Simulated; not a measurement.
System: vacancy (removed N) in GaN.

Structure:
```
CELL_PARAMETERS angstrom
3.21840 0.00000 0.00000
-1.60920 2.78720 0.00000
0.00000 0.00000 5.24320
ATOMIC_POSITIONS crystal
Ga 0.66667 0.33333 0.49910
Ga 0.33333 0.66667 0.99910
N 0.66667 0.33333 0.87590
N 0.33333 0.66667 0.37590
```

Method: charge states of a point defect in a periodic supercell, each relaxed, energies over the elements' standard states with the Fermi level at the host's valence band top, point-charge and potential alignment terms added, no band filling term, levels over that top; plane waves with PAW datasets; energies extrapolated to zero smearing. Level: PBE, allowed.

```json
{"setting": "host atoms in supercell", "value": "16"}
{"setting": "wave cutoff", "value": "420 eV"}
{"setting": "k mesh", "value": "4×4×4"}
{"setting": "occupations", "value": "Gaussian"}
{"setting": "smearing width", "value": "0.01 eV"}
{"setting": "k shift", "value": "(0, 0, 0) (mesh steps)"}
{"setting": "start displacement", "value": "0 Å"}
{"setting": "defect kind", "value": "vacancy"}
{"setting": "removed element", "value": "N"}
{"setting": "added element", "value": "none"}
{"setting": "defect place", "value": "(0.6667, 0.3333, 0.8759) (fraction of the host cell vector)"}
{"setting": "host gap", "value": "1.71 eV"}
{"setting": "static dielectric xx yy zz", "value": "(10.49, 10.49, 11.69)"}
```

What does the calculation give for the formation energy of each charge state against the Fermi level?

Of the charges run, +1 is the lowest at every Fermi level in the gap, so no transition level between them lies inside it. Of the charges run, the lowest is +1 at the valence band top, +1 at mid-gap and +1 at the conduction band bottom, 1.71 eV higher. With the Fermi level at mid-gap the formation energy is 2.3 eV against the elements' standard states.

```csv
charge,formation energy with the Fermi level at the valence band top (eV)
+2,1.77
+1,1.45
0,3.22
```

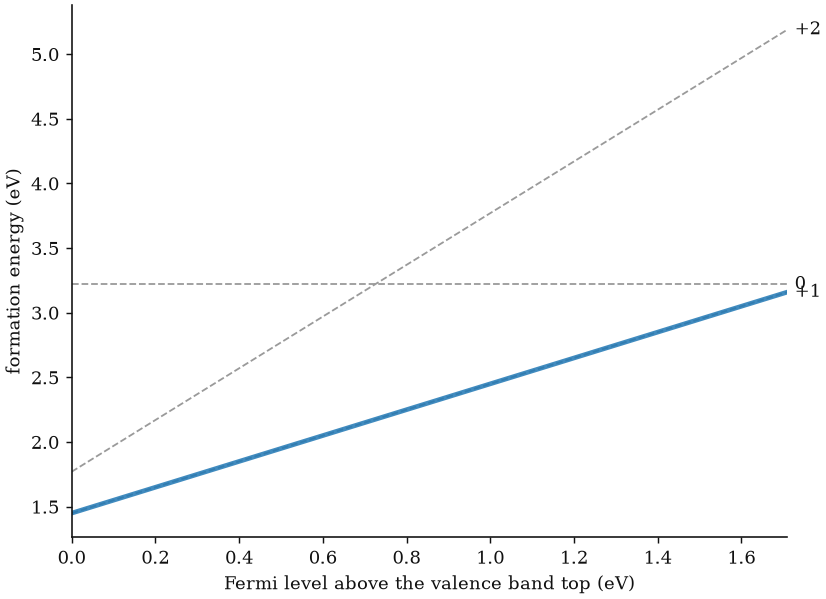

The thick line follows the lowest charge state; the axis spans the host's computed gap.

Caveats: a crossing between the sampled k points may be missed; bands overlap; charged cell in a neutralising background; coarse k mesh; fractional moment from partly filled bands; narrow smearing for a metal; potential alignment in doubt; small supercell; starting moments lost; symmetry that the supercell leaves at the site kept.

Wall times: PBE single point (16 atoms), 4.8 s on 4 threads of Arm Neoverse V2; PBE relaxation (3 runs, 15 atoms), 15 to 41 s each on 4 threads of Intel Xeon 6975P-C (Granite Rapids). Launch command of the longest: `dft run input.yaml --threads 4 --pin off --max-ram 10240MiB --backend cpu --events-out ev --progress --plain --runs-dir out`. This isn't a like-for-like benchmark. The machines were shared, so the times are rough. The program was a development build.
